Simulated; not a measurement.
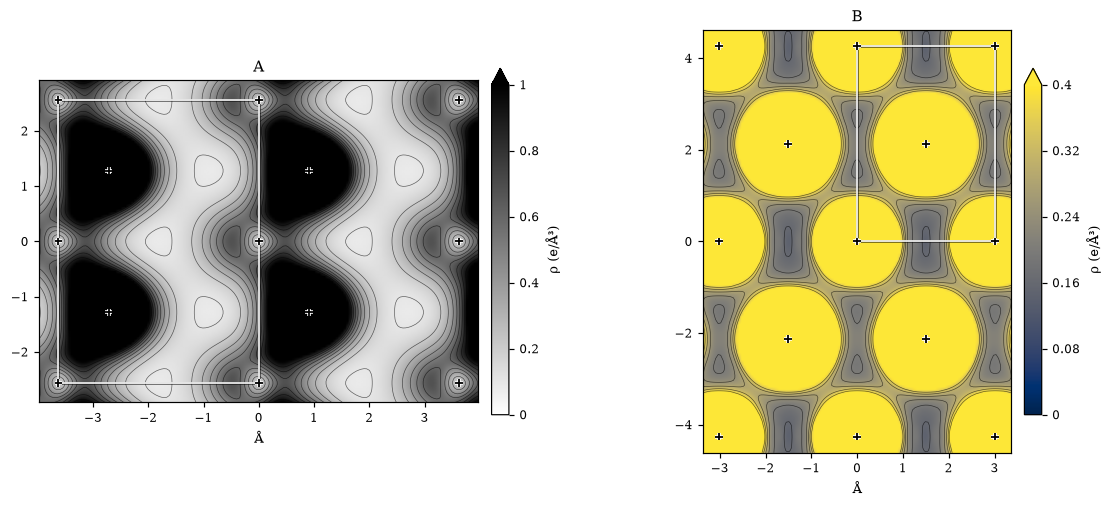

The valence pseudo-density of 2 systems, each on a plane through atoms (crosses mark nuclei in the plane).

Level of theory: DFT PBE, scalar-relativistic, plane waves, PAW.

System 1: BN, the (011) plane of the conventional cell. Space group F-43m.

```
B N
1.0
     3.62465    0.00000    0.00000
     0.00000    0.00000   -3.62465
     0.00000    3.62465    0.00000
B N
4 4
Direct
  0.50000 0.50000 0.00000
  0.00000 0.50000 0.50000
  0.00000 0.00000 0.00000
  0.50000 0.00000 0.50000
  0.25000 0.75000 0.25000
  0.75000 0.75000 0.75000
  0.75000 0.25000 0.25000
  0.25000 0.25000 0.75000
```

System 2: CuPd, the (011̄) plane of the conventional cell. Space group Pm-3m; computed without spin polarisation.

```yaml
crystal:
  lattice:
    - [3.01479, 0.00000, 0.00000]
    - [0.00000, 3.01479, 0.00000]
    - [0.00000, 0.00000, 3.01479]
  atoms:
    - { symbol: Cu, position: [0.00000, 0.00000, 0.00000] }
    - { symbol: Pd, position: [0.50000, 0.50000, 0.50000] }
```

> Match each panel to its system.

Panel A is system 1, BN: the plane holds B and N. B–N (1.57 Å): the density is about 1.4 e/Å³ at the midpoint. Panel B is system 2, CuPd: the plane holds Cu and Pd. Cu–Pd (2.61 Å): ρ at the midpoint is about 0.3 e/Å³.

Wall-clock times with 2 atoms in the input: PBE cell relaxation, 2.5 s on one thread of Arm Neoverse V2; PBE single point, 26 s on one thread of Arm Neoverse V1. Launch command: `dft run input.yaml --threads 1 --pin off --max-ram 2560MiB --backend cpu --events-out ev --progress --plain --runs-dir out`. Each time covers all that its run computed. The hosts were shared with other jobs. The program was a development build.
